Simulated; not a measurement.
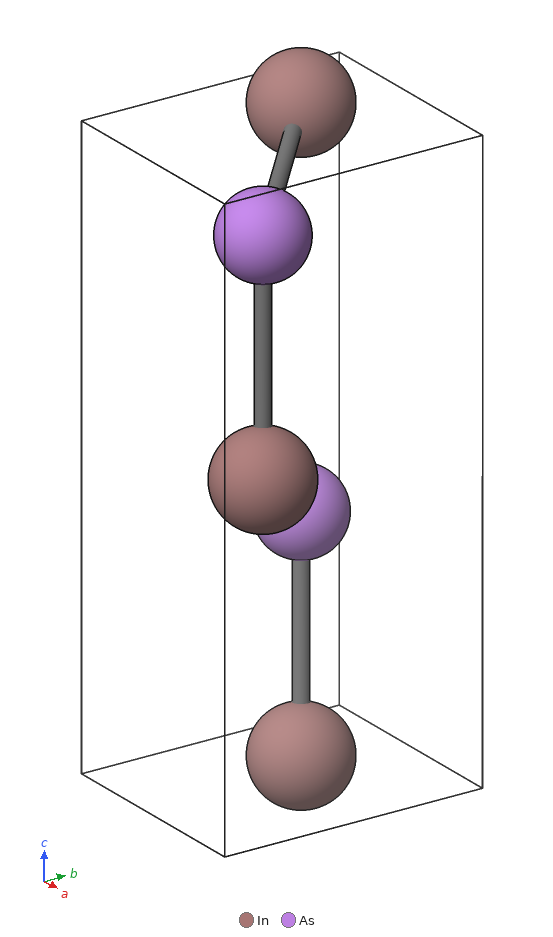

The figure gives a ball-and-stick picture of the atoms, viewed slightly off an axis. The conventional unit cell is drawn as a box.

Cell dimensions are a = 4.31 Å, b = 4.31 Å, c = 7.09 Å, α = 90.00°, β = 90.00°, γ = 120.00°.

Pairs joined by sticks: As–In up to 3.33 Å (cut-off distances).

Determine the stoichiometry.

InAs. The cell holds 2 In, 2 As, counting shared atoms by their share.

Determine the space group.

P6_3mc (No. 186), with In on 2b and As on 2b.

Which known structure type is this?

Wurtzite.

Is the bonded network molecular, chain-like, layered or three-dimensional?

The bonds build a three-dimensional framework.

Provenance: a structure listed in the Materials Project, with elements exchanged, so it need not be a known form of the compound. Earlier steps of the study may have refined or changed the cell and positions. It was run through an electronic-structure code as a DFT input.

The run behind this (4 atoms in its input, 2 SCF iterations) took 67 s on one thread of virtual AMD Turin (Zen 5), with a peak memory of 0.72 GiB. The host was shared, so the time is rough. The program was a development build.
